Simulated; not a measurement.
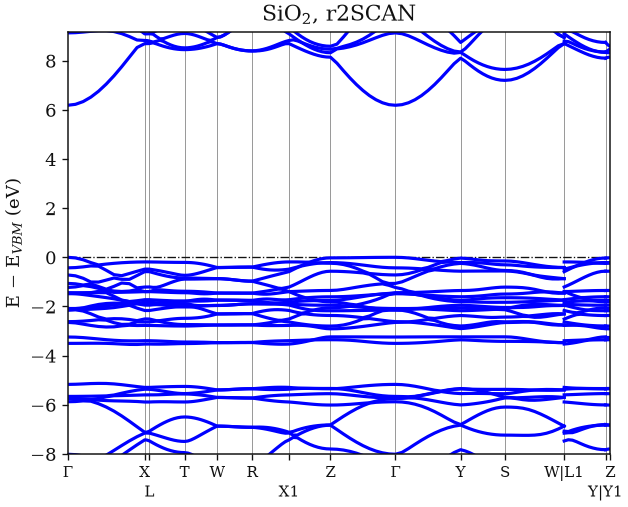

Band structure. Energies are counted from the top of the valence band.

The material is SiO$_{2}$, space group Imma, 12 atoms in the primitive cell; a = 7.03 Å, b = 7.03 Å, c = 7.03 Å, α = 136.18°, β = 94.40°, γ = 101.64°.

r2SCAN, built-in PAW, no spin polarisation, no spin-orbit coupling, 6×6×6 k mesh, 500 eV cutoff, Fermi-Dirac smearing of 0.05 eV.

Question: What does the band structure say about the gap?

Answer: The bands leave a gap. The gap along this path is 6.19 eV and direct: both edges lie at Γ. At Z the top valence band lies only 0.02 eV lower.

Question: How much do the top valence band and the lowest conduction band disperse along the path?

Answer: The top valence band spans 0.4 eV and the lowest conduction band 2.5 eV.

The PAW data sets were made with another functional. LDA, GGA and most meta-GGA functionals understate gaps. The usual form of SiO2 is α-quartz. In reduced coordinates of the cell that was run, X is (0.325, −0.325, −0.325), L is (0.292, −0.359, −0.292), T is (0, −0.5, 0), W is (−0.25, −0.25, −0.25), R is (0, 0, −0.5), X1 is (−0.325, 0.325, −0.675), Z is (−0.5, 0.5, −0.5), Y is (−0.466, −0.466, 0.466), S is (−0.5, 0, 0), L1 is (−0.292, −0.641, 0.292) and Y1 is (−0.534, 0.466, −0.466).

Run time: the r2SCAN band structure behind this (12 atoms in its input) needed 44 s of wall time on 4 threads of Arm Neoverse V1, with a peak memory of 2 GiB. The command was `dft run input.yaml --threads 4 --pin off --max-ram 11264MiB --backend cpu --events-out ev --progress --plain --runs-dir out`. The host was shared, so the time is rough. The program was a development build.
